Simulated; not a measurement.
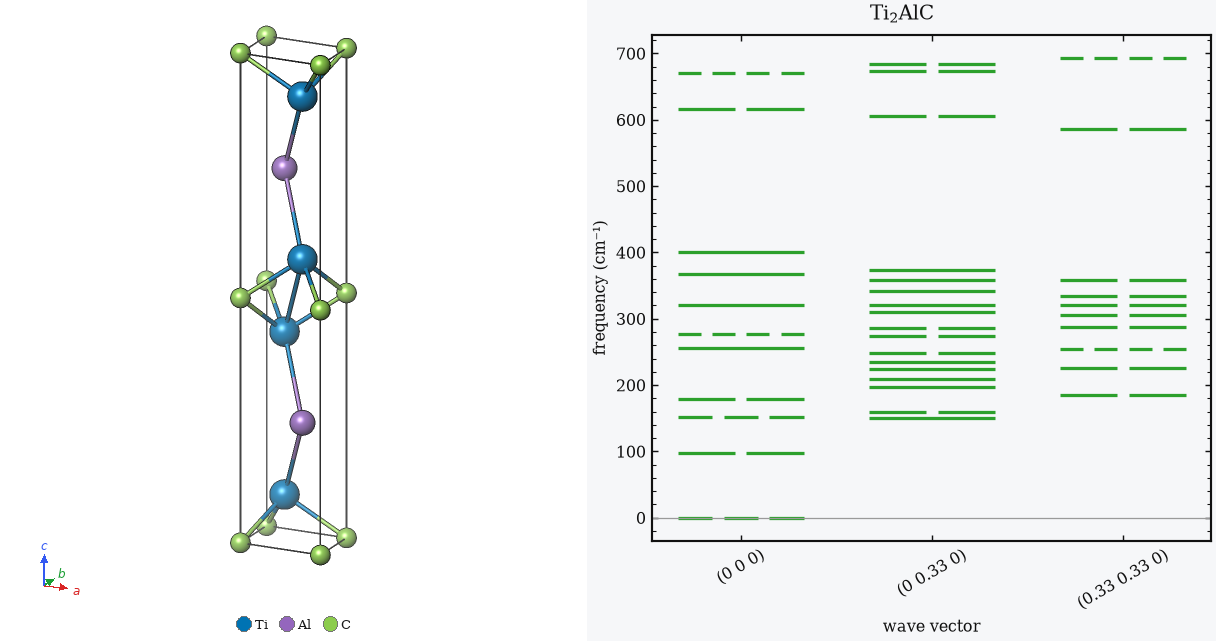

**Figure.** Phonon frequencies at several wave vectors (in fractions of the reciprocal vectors of the given cell) for Ti₂AlC, space group P6_3/mmc (No. 194). Imaginary frequencies are drawn as negative. The cell is drawn beside the plot.

No frequency is imaginary, so the structure is stable to these displacements at the wave vectors computed. The highest mode among the wave vectors computed lies at 693.7 cm⁻¹, at (0.33 0.33 0).

Method: harmonic phonon frequencies at the irreducible points of a q mesh with atoms at rest in the given cell, q in fractions of the reciprocal cell vectors, no long-range term at q = 0, imaginary frequencies are negative, the first points where there are many; plane waves with PAW datasets. Level: LDA, no spin polarisation.

- wave cutoff: 420 eV
- k mesh: 12×12×4
- occupations: Fermi–Dirac
- smearing width: 0.15 eV
- pressure: 0 GPa
- phonon method: linear response
- q mesh: 3×3×1

The given structure:
```xyz
8
Lattice="3.0130 0.0000 0.0000 -1.5065 2.6093 0.0000 0.0000 0.0000 13.5233" Properties=species:S:1:pos:R:3 pbc="T T T"
Ti    0.0000    1.7396    1.1320
Ti    1.5065    0.8698    7.8937
Ti    1.5065    0.8698   12.3913
Ti    0.0000    1.7396    5.6297
Al    0.0000    1.7396   10.1425
Al    1.5065    0.8698    3.3808
C     0.0000    0.0000    0.0000
C     0.0000    0.0000    6.7617
```

Note: metal sensitive to the k mesh.

Timing: the LDA phonon run behind this took 20 min on 4 threads of Intel Xeon at 2.5 GHz (Skylake/Cascade Lake), with a peak memory of 3.4 GiB. The command was `dft run input.yaml --threads 4 --pin off --max-ram 12288MiB --backend cpu --events-out ev --progress --plain --runs-dir out`. The host was shared, and the program was a development build.
